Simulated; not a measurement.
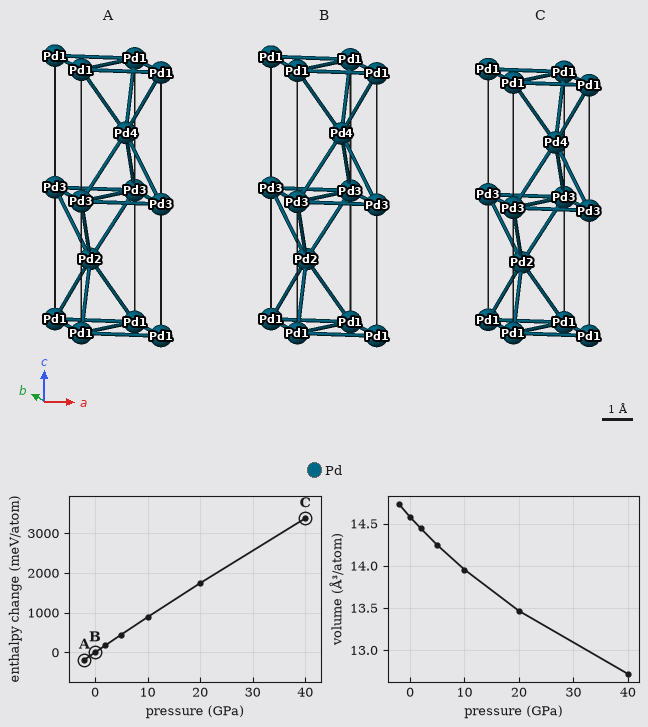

Members of a series of calculations on a crystal of Pd (set up in P6_3/mmc), marked on the first curve. Style: ball-and-stick. Shown: the cell of the calculation, slightly off an axis.

Theory: DFT PBEsol, scalar-relativistic, plane waves, PAW. Settings: plane-wave cutoff 420 eV; k-point mesh 18 × 18 × 6; occupations gaussian; smearing width 0.1 eV. Spin polarisation is switched on in some of the runs only.

**Describe the series.**

The structure is relaxed at several pressures. A (pressure −2.0 GPa): enthalpy change −183 meV/atom, volume 14.73 Å³ per atom. B (pressure 0.0 GPa): enthalpy change 0.0 meV/atom, volume 14.58 Å³ per atom. C (pressure 40.0 GPa): enthalpy change 3375 meV/atom, volume 12.72 Å³ per atom. The rest compares A with C. The drawn cell changes as follows: a = b 2.742 → 2.612 Å (−4.7 %), c 9.052 → 8.611 Å (−4.9 %); the volume changes by −13.7 %. Near-neighbour distances before and after: Pd–Pd 2.762 → 2.628 Å, Pd–Pd 2.742 → 2.612 Å.

Time and hardware: 7 of the runs behind this (inputs of 4 atoms) took 27 s to 2.5 min of wall time each (median 31 s), on one thread of Intel Xeon 6975P-C (Granite Rapids). Of these: PBEsol cell relaxation, 2.5 min. The hosts were shared with other jobs. The program was a development build.
